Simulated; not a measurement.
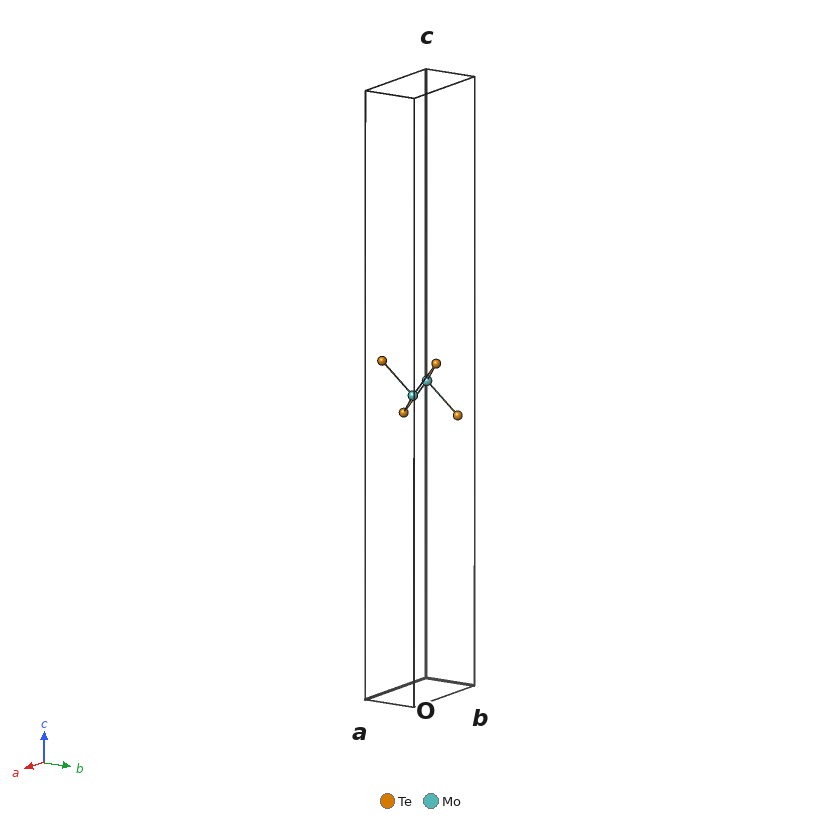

For Te₂Mo, the end point of a relaxation with the program, DFT PBEsol, scalar-relativistic, plane waves, PAW: one unit cell is drawn above. All values are computed from the atomic coordinates in the standard setting (tolerance 0.002 Å).

```
Te Mo
1.0
     6.31924    0.00000    0.00000
     0.00000    3.37389    0.00000
    -0.02279    0.00000   36.17268
Te Mo
4 2
Direct
  0.07642 0.75000 0.44316
  0.92358 0.25000 0.55684
  0.56777 0.25000 0.45903
  0.43223 0.75000 0.54097
  0.81770 0.75000 0.50236
  0.18230 0.25000 0.49764
```

### What is its point group?

2/m (C2h), order 4, monoclinic system: one twofold axis, one mirror plane, an inversion centre.

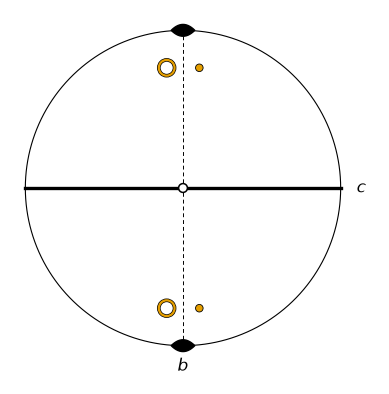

Stereographic projection: filled dots lie in the upper hemisphere, open rings in the lower; heavy lines are mirror planes (a heavy rim: a mirror in the plane of the page); lens, triangle, square and hexagon are 2-, 3-, 4- and 6-fold axes, a lens in an open square is −4, a triangle in an open hexagon −6; thin dashed diameters join the ends of axes that lie in the page; a small open circle marks inversion. The poles are one general form. The a axis points at the viewer.

### What does this class allow?

Class 2/m is centrosymmetric, so neither piezoelectric nor pyroelectric; it is not chiral. Its Laue class is 2/m.

Cost: the PBEsol elastic-constant run behind this (6 atoms in its input) took 25 min of wall time on 2 threads of Intel Xeon 6975P-C (Granite Rapids), with a peak memory of 2.2 GiB. The command was `dft run input.yaml --threads 2 --pin off --max-ram 7168MiB --backend cpu --events-out ev --progress --plain --runs-dir out`. The host was shared with other jobs. The program was a development build.
